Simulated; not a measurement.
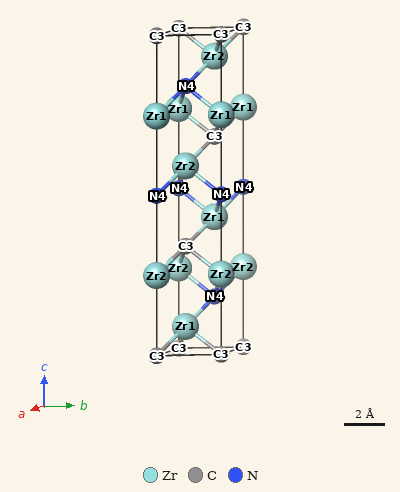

**Figure 1.** The structure (ball-and-stick view of the cell 3 times as large as that of the calculation, set on its symmetry axes, seen slightly off an axis; atoms are numbered from 1 in the order of the input). An atom can appear more than once, as a periodic image. Near neighbours in the periodic cell (some may lie outside the picture): Zr has 3 C at 2.32 Å and 3 N at 2.34 Å; C has 6 Zr at 2.32 Å; N has 6 Zr at 2.34 Å.

**Band-structure calculation of Zr2CN**

- system: Zr2CN (4 atoms in the cell)
- method: DFT PBEsol, scalar-relativistic, plane waves, PAW, no spin polarisation

The structure was made by a generator, so it may or may not be a known phase. Figures and captions count atoms from 1; the log counts them from 0 in places.

Input file
```yaml
crystal:
  lattice:
    - [1.6454002819, 0.9499722957, 5.3769598933]
    - [-1.6454002819, 0.9499722957, 5.3769598933]
    - [0.0, -1.8999445913, 5.3769598933]
  atoms:
    - { symbol: Zr, position: [0.7491294886, 0.7491294886, 0.7491294886] }
    - { symbol: Zr, position: [0.2508705114, 0.2508705114, 0.2508705114] }
    - { symbol: C, position: [0.0, 0.0, 0.0] }
    - { symbol: "N", position: [0.5, 0.5, 0.5] }
basis:
  ecutwfc: 420
kpoints:
  mp_grid: { grid: [18, 18, 18] }
  band_path:
    path:
      - [[0.0, 0.0, 0.0], [0.5, 0.5, 0.5], [0.81252405, 0.18747595, 0.5]]
      - [[0.5, -0.18747595, 0.18747595], [0.5, 0.0, 0.0], [0.0, 0.0, 0.0], [0.34373797, -0.34373797, 0.0]]
      - [[0.65626203, 0.0, 0.34373797], [0.5, 0.0, 0.5], [0.0, 0.0, 0.0]]
    npoints: 14
hamiltonian:
  xc: pbesol
scf:
  occupations: { method: gaussian, width: 0.1 }
  n_extra_bands: 10
output:
  forces: true
  stress: true
  eigenvalues: true
  populations: true
  dos: { projected: true, de: 0.02, nscf_kmesh: { grid: [22, 22, 22] } }
  bader: true
  write_density: true
  write_potential: true
  elf: true
  volumetric_format: npy
```

Machine: 1 thread of Intel Xeon @ 2.50GHz (Skylake/Cascade Lake), 189 GiB of memory available, shared host.

Launched with:
```bash
dft run input.yaml --threads 1 --pin off --max-ram 2560MiB --backend cpu --events-out ev --progress --plain --runs-dir out
```

The program's output
```
basis.fft_grid_basis auto: the FFT boxes are laid along the combinations [[1, -1, 0], [0, 1, 0], [0, -1, 1]] of the cell's own vectors, 3.291, 5.703 and 3.291 Å long. The dense box has 24×40×24 points. Along the cell's own vectors, as sized, it would have 40×40×40, 2.78 times as many. Of the 12 symmetry operations that the crystal satisfies within crystal.symmetry.tolerance (time reversal apart; of a slab, those that keep its plane) the dense box along the cell's own vectors carries 12, and the one as laid loses 8 of those. basis.fft_grid_basis: typed keeps the cell's own vectors: state it where this run's energies or levels are differenced outside the engine with another run's, or held beside a run that keeps those vectors. Those combinations have planes normal to reciprocal vector 3, as the cell's own vectors have. Each planar average written beside output.write_density, output.write_potential has a row for each plane of the box: 24. The volumetric files lie along those combinations, not along the cell's own vectors: a cube or XSF file states them, and fields.json those of NumPy files.
scf.n_extra_bands = 10 over 17 filled bands (N_el = 33.0): the run solves 27 bands
Engine: dft, x86_64-unknown-linux-gnu
Pseudopotentials: kind: paw
Pseudopotential: Zr, paw, valence charge 12, recommended cutoff 420 eV (normal), Zr.paw
Pseudopotential: C, paw, valence charge 4, recommended cutoff 420 eV (normal), C.paw
Pseudopotential: N, paw, valence charge 5, recommended cutoff 420 eV (normal), N.paw
Functional definition: PBEsol
  exchange = pbesol_x
  correlation = pbesol_c
Crystal: 4 atoms, lattice volume = 50.428 Å³
Basis set: ecut = 420 eV, 1007 PW (Γ), FFT grids on a1−a2, a2, −a2+a3, exchange–correlation on 48×80×48 points (8 copies of the dense FFT grid, shifted against one another)
Bands: 27, of which v1, the nominal top of the filled ones, is band 17 counted from 1 (16 counted from 0)
Symmetry: 12 space group operations
Space group: R-3m (ITA 166), of the structure as read, at distance tolerance 3.7e-5 Å
k-points: 580 of 5832
Non-local potential: Zr, projectors of the file, l = 0: 3, l = 1: 2, l = 2: 2, l = 3: 2
Non-local potential: C, projectors of the file, l = 0: 2, l = 1: 2, l = 2: 1
Non-local potential: N, projectors of the file, l = 0: 2, l = 1: 2, l = 2: 1
PAW form: soft (Blöchl's): semilocal exchange-correlation on the pseudo side does not see the compensation charge
PAW frozen core: Zr, regenerated for the run's functional, and the local potential with it (the file was generated under x = pbe(κ = 0.804, μ = 0.2195149727645171), c = pbe(β = 0.06672455060314922))
PAW frozen core: C, regenerated for the run's functional, and the local potential with it (the file was generated under x = pbe(κ = 0.804, μ = 0.2195149727645171), c = pbe(β = 0.06672455060314922))
PAW frozen core: N, regenerated for the run's functional, and the local potential with it (the file was generated under x = pbe(κ = 0.804, μ = 0.2195149727645171), c = pbe(β = 0.06672455060314922))
PAW one-centre angular grid: Zr, 590 points (default); XC on 64 Gauss nodes
PAW one-centre angular grid: C, 110 points (default); XC on 64 Gauss nodes
PAW one-centre angular grid: N, 110 points (default); XC on 64 Gauss nodes
Initial density: superposition of atomic densities (neutral atoms: chi_scale 0, normalization atom), corrected by the library's trained network
Initial wavefunctions: pseudopotential atomic-orbital guess
Functional: x = pbesol(κ = 0.804, μ = 0.12345679012345678), c = pbesol(β = 0.046)
SCF iter   1: F=—  HF=-8888.310408 eV  |F-HF|=—  |Δ(HF+E_count)|=         —  Δρ=1.22e-2  dr2=1.05e-1  ethr=1.77e-3  ⟨swp⟩=5.0  Hψ=63432  notcnv=0  defer=170
preconditioner: auto → Kerker (q_TF=auto, 2.542 Å⁻¹)  [metal: Δε(μ)=0.009 eV  Ē_g=19.112 eV  σ=0.100 eV  W_gap=0.05  n_scr=16 (ndim 8)  ℏωp=28.2 eV  f_vac=0.000  D(μ)=1.13/eV (n_scr^D=2)]
SCF iter   2: F=—  HF=-8888.294931 eV  |F-HF|=—  |Δ(HF+E_count)|=   1.55e-2  Δρ=5.76e-3  dr2=3.10e-2  ethr=3.17e-4  ⟨swp⟩=1.0  Hψ=20300  notcnv=0  defer=237
SCF iter   3: F=—  HF=-8888.289207 eV  |F-HF|=—  |Δ(HF+E_count)|=   5.72e-3  Δρ=1.06e-3  dr2=2.05e-3  ethr=9.40e-5  ⟨swp⟩=2.0  Hψ=16187  notcnv=0  defer=237
SCF iter   4: F=—  HF=-8888.288638 eV  |F-HF|=—  |Δ(HF+E_count)|=   5.68e-4  Δρ=2.74e-4  dr2=7.32e-5  ethr=6.22e-6  ⟨swp⟩=2.0  Hψ=16496  notcnv=0  defer=237
SCF iter   5: F=—  HF=-8888.288625 eV  |F-HF|=—  |Δ(HF+E_count)|=   1.27e-5  Δρ=7.40e-5  dr2=5.36e-6  ethr=2.22e-7  ⟨swp⟩=2.1  Hψ=17143  notcnv=0  defer=237
SCF iter   6: F=—  HF=-8888.288624 eV  |F-HF|=—  |Δ(HF+E_count)|=   1.36e-6  Δρ=1.36e-5  dr2=1.14e-7  ethr=1.63e-8  ⟨swp⟩=2.0  Hψ=17757  notcnv=0  defer=237
SCF iter   7: F=-8888.288624 eV  HF=-8888.288624 eV  |F-HF|=1.95e-9  |Δ(HF+E_count)|=   2.52e-8  Δρ=2.73e-6  dr2=4.50e-9  ethr=3.03e-10  ⟨swp⟩=11.9  Hψ=87282  notcnv=0
SCF 1 converged in 7 iterations: F = -8888.288624 eV  dr2 = 4.50e-9
  greatest PAW one-centre occupation: 0.996 electrons in one spin orbital (limit 2), on the Zr atom at site 1 (counted from 0), in its partial waves of l = 0
NSCF: frozen V_eff on 101 k-points
NSCF: frozen V_eff on 1024 k-points
SCF converged after 7 iterations
Free energy (F): -8888.288624 eV
Harris-Foulkes:  -8888.288624 eV  (|F-HF|=1.95e-9)
Internal energy: -8888.283141 eV  (E = F + TS)
E sigma→0 (E₀):  -8888.285882 eV
Entropy (-TS):   -0.005483 eV (-1.371 meV/atom)
Fermi energy:    16.115913 eV
--- Per-component energies (eV) ---
  E_band       = -83.666513
  E_kinetic    = 887.605809
  E_local      = -1231.631199  (includes V_loc(G=0)·N_el)
  E_nonlocal   = 230.537119
  E_hartree    = 368.454516
  E_xc         = -431.880259
  E_vxc        = -520.977747  (∫ρ·V_xc dr)
  E_paw        = -6015.718060  (= ΣΔE_a)
  E_vpaw       = -186.110182  (= ΣTr[D̂ρ^β])
  E_aug_tail   = 0.000138  (compensation charges beyond the density's cutoff)
  E_ewald      = -2696.031844
  E_core_change = 0.380640  (= ΣΔE_core)
  E_smearing   = -0.005483  (= −TS)
  E_closure    = -0.000000  (closes the sum)
  Σ components = -8888.288624   (vs F -8888.288624, Δ=0.00e0)
--- Forces (eV/Å), atoms counted from 1 ---
  atom   1  Zr     0.00000000     0.00000000     0.06426458
  atom   2  Zr     0.00000000    -0.00000000    -0.06426458
  atom   3  C     -0.00000000     0.00000000     0.00000000
  atom   4  N      0.00000000     0.00000000     0.00000000
  max |Σ_I F_I| component: 1.16e-18 eV/Å
--- Stress (GPa, compression-positive) ---
       -6.242141       0.000000       0.000000
        0.000000      -6.242141      -0.000000
        0.000000      -0.000000      -6.266709
  P = ⅓ Tr σ = -6.2503 GPa (-62.503 kbar)
--- Band table (eV; the first three rows and the last of 580) ---
  k-point 0: bands = ["-32.8080", "-32.6908", "-11.4868", "-10.5915", "-10.5915", "-10.5098", "-10.5061", "-10.5061", "1.2167", "6.0176", "9.4827", "11.5710", "11.5710", "15.0784", "15.2852", "15.2852", "16.2738", "16.2800", "16.2800", "18.1238", "18.1238", "19.7529", "19.7529", "20.2503", "20.3536", "22.2753", "24.9429"]
  k-point 1: bands = ["-32.8048", "-32.6894", "-11.4750", "-10.6127", "-10.5958", "-10.5319", "-10.5130", "-10.5115", "1.2490", "5.9905", "9.5620", "11.5988", "11.6179", "14.7791", "14.9524", "15.0881", "16.2436", "16.5090", "16.5164", "18.2222", "18.5004", "19.4149", "19.7178", "20.2650", "20.6795", "22.5049", "24.8077"]
  k-point 2: bands = ["-32.7955", "-32.6853", "-11.4402", "-10.6736", "-10.6080", "-10.6052", "-10.5273", "-10.5229", "1.3371", "5.9305", "9.7803", "11.6765", "11.7308", "13.9834", "14.5166", "14.7324", "16.1567", "16.9645", "16.9793", "18.5061", "18.9802", "19.1802", "19.6330", "20.1465", "21.4003", "23.0189", "24.5377"]
  k-point 579: bands = ["-32.7532", "-32.7464", "-11.0238", "-11.0183", "-10.5531", "-10.5531", "-10.5452", "-10.5452", "1.5028", "5.4011", "11.6265", "12.0407", "12.1844", "12.1844", "13.5288", "13.5288", "17.3829", "17.6358", "17.6358", "17.6455", "17.8714", "17.8714", "21.0095", "21.0095", "22.4341", "22.4341", "22.8371"]
--- Löwdin populations: 4 sites ---
  site symbol       q [e]
     0     Zr     11.2128
     1     Zr     11.2128
     2      C      4.7512
     3      N      5.7112
  spilling = 0.003393 (of n_electrons = 33.000000)
--- Bader charges: 4 sites ---
  site symbol  charge [e]  shift [e]
     0     Zr      1.9008     0.0012
     1     Zr      1.9008     0.0012
     2      C     -2.0011     0.0014
     3      N     -1.8005     0.0010
  estimated error of the sums over rays = 7.4e-4 e
```

File bader_charges.tsv
```
# site	symbol	x_ang	y_ang	z_ang	partial_charge_e	electrons	volume_ang3	relative_density_drop	shared_charge_e	partial_wave_shift_e
# quadrature_error_electrons = 7.4e-4
0	Zr	0.0000	0.0000	12.0841	1.90081	38.09919	11.82	-	1.90081	0.00119
1	Zr	0.0000	0.0000	4.0468	1.90079	38.09921	11.82	-	1.90079	0.00119
2	C	0.0000	0.0000	0.0000	-2.00110	8.00110	13.87	-	-2.00110	0.00141
3	N	0.0000	0.0000	8.0654	-1.80050	8.80050	12.91	-	-1.80050	0.00098
```

File populations.tsv
```
# site	symbol	l	j	q
# orbitals = lowdin
# n_electrons = 33.000000
# spilling = 0.003393
0	Zr	0_4S	-	1.930021
0	Zr	0_5S	-	0.453351
0	Zr	1_4P	-	5.979732
0	Zr	2_4D	-	2.849719
1	Zr	0_4S	-	1.930021
1	Zr	0_5S	-	0.453351
1	Zr	1_4P	-	5.979732
1	Zr	2_4D	-	2.849719
2	C	0_2S	-	1.305335
2	C	1_2P	-	3.445827
3	N	0_2S	-	1.526986
3	N	1_2P	-	4.184239
```

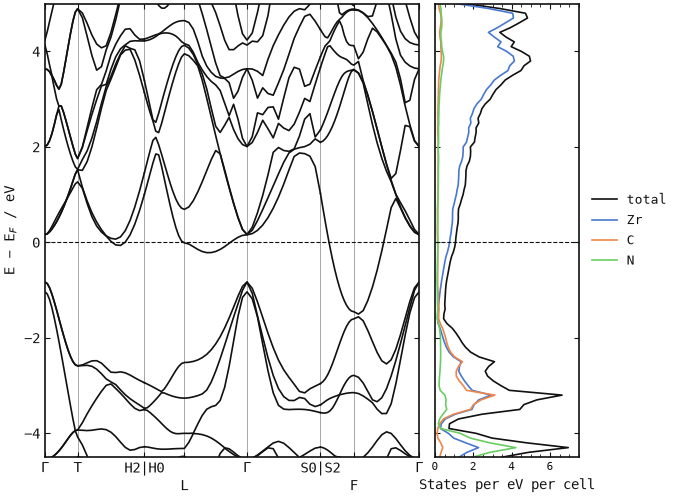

**Figure 2.** Band structure along Γ–T–H2|H0–L–Γ–S0|S2–F–Γ and density of states (projected on Löwdin-orthogonalised atomic shells), with energies from the Fermi level. Bands cross the Fermi level: a metal at this level of theory.

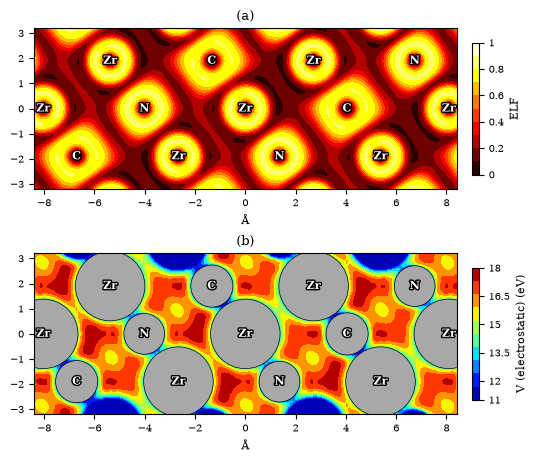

**Figure 3.** (a) electron localisation function; (b) electrostatic potential (local pseudopotential plus Hartree) felt by an electron on the (110) plane of the conventional cell. Grey discs, where drawn, cover atomic cores. The section cuts through Zr, C and N sites. Zr–C (2.32 Å): the ELF is about 0.20 at the midpoint (no shared pair; the contact is polar). Zr–N (2.34 Å): the ELF peaks at about 0.80 in the valence shell of N, 0.7 Å from its nucleus, and drops to about 0.15 between the two atoms (no shared pair; the contact is polar). The strong features right at Zr lie inside the PAW spheres (semicore, d or f shells) and say nothing about bonding. Outside the cores the potential energy rises away from the atoms and is highest about 1.9 Å from the nearest atoms; outside the discs it spans about 7 eV, and its zero is arbitrary. Core electrons are frozen (PAW), so the fields are smoothed inside the atomic spheres.

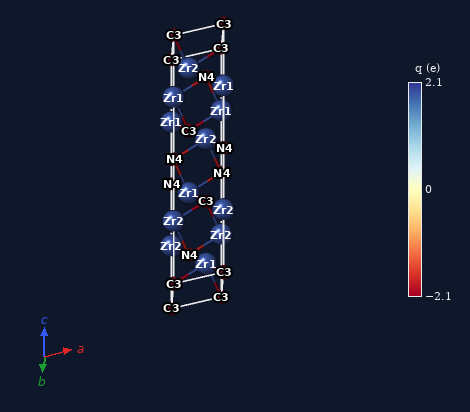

**Figure 4.** Bader charges, as the colour of each atom (ball-and-stick view of the cell 3 times as large as that of the calculation, set on its symmetry axes, seen at an oblique angle; atoms are numbered from 1 in the order of the input). By element: Zr +1.90, C −2.00 and N −1.80 e.

Results in brief

| quantity | value |
| --- | --- |
| outcome | converged |
| space group (tolerance 0.01 Å) | R-3m (166) |
| electrons treated | 33 |
| free energy | −8888.2886 eV |
| Fermi energy | 16.116 eV |
| gap on the k-point mesh | none (metallic) |
| pressure | −6.25 GPa |
| largest force (length of the vector) | 0.064 eV/Å |
| wall time | 3.8 min |
| peak memory | 1.1 GiB |

Remarks

The cell holds an odd number of electrons but the run has no spin polarisation, so a band is left half filled. The cell is under a tension of 6.3 GPa at this level, so it is not at its equilibrium volume.
